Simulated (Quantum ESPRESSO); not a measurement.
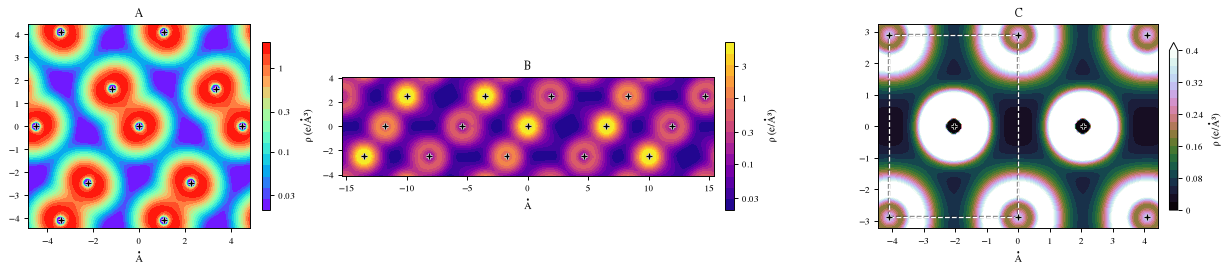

The valence pseudo-density of 3 systems, each on a plane through atoms (crosses mark nuclei in the plane).

Theory: Kohn-Sham DFT of a periodic cell, PBE, SSSP 1.3 efficiency PBE (Quantum ESPRESSO).

System 1: Cl, the (100) plane of the conventional cell. Space group Cmce.

```
Cl
1.0
     6.29000    0.00000    0.00000
     0.00000    4.50000    0.00000
     0.00000    0.00000    8.21000
Cl
8
Direct
  0.00000 0.63000 0.40000
  0.50000 0.13000 0.40000
  0.00000 0.87000 0.90000
  0.50000 0.37000 0.90000
  0.00000 0.37000 0.60000
  0.50000 0.87000 0.60000
  0.00000 0.13000 0.10000
  0.50000 0.63000 0.10000
```

System 2: Bi$_{2}$Te$_{2}$S, the (110) plane of the conventional cell. Space group R-3m; not relaxed (largest force 0.7 eV/Å).

```
CELL_PARAMETERS angstrom
4.32543 0.00000 0.00000
-2.16272 3.74593 0.00000
0.00000 0.00000 30.07078
ATOMIC_POSITIONS crystal
Bi 0.33333 0.66667 0.05867
Bi 0.00000 0.00000 0.39200
Bi 0.66667 0.33333 0.72533
Bi 0.33333 0.66667 0.27467
Bi 0.00000 0.00000 0.60800
Bi 0.66667 0.33333 0.94133
Te 0.66667 0.33333 0.12133
Te 0.33333 0.66667 0.45467
Te 0.00000 0.00000 0.78800
Te 0.00000 0.00000 0.21200
Te 0.66667 0.33333 0.54533
Te 0.33333 0.66667 0.87867
S 0.00000 0.00000 0.00000
S 0.66667 0.33333 0.33333
S 0.33333 0.66667 0.66667
```

System 3: SrTe, the (101̄) plane of the conventional cell. Space group Pm-3m; a structure from a database of computed crystals, not necessarily the ambient phase.

```xyz
2
Lattice="4.0879 0.0000 0.0000 0.0000 4.0879 0.0000 0.0000 0.0000 4.0879" Properties=species:S:1:pos:R:3 pbc="T T T"
Te    2.0440    2.0440    2.0440
Sr    0.0000    0.0000    0.0000
```

> Which map belongs to which system?

Panel A is system 1, Cl: the plane holds Cl. Cl–Cl (2.02 Å): the density is about 1.1 e/Å³ at the midpoint. Panel B is system 2, Bi$_{2}$Te$_{2}$S: the plane holds Bi, Te and S. Bi–S (3.06 Å): ρ is about 0.2 e/Å³ halfway. Panel C is system 3, SrTe: the plane holds Te and Sr. Sr–Te (3.54 Å): ρ at the midpoint is about 0.11 e/Å³, with its minimum of 0.09 e/Å³ about 1.5 Å from Sr.

Time and hardware: 3 timed runs behind this (PBE single point; inputs of 2 to 5 atoms) took 22 s to 14 min of wall time each, on 1 to 2 threads of various Arm Neoverse and Intel Xeon processors. The hosts were shared with other jobs. The version of Quantum ESPRESSO was 7.5.
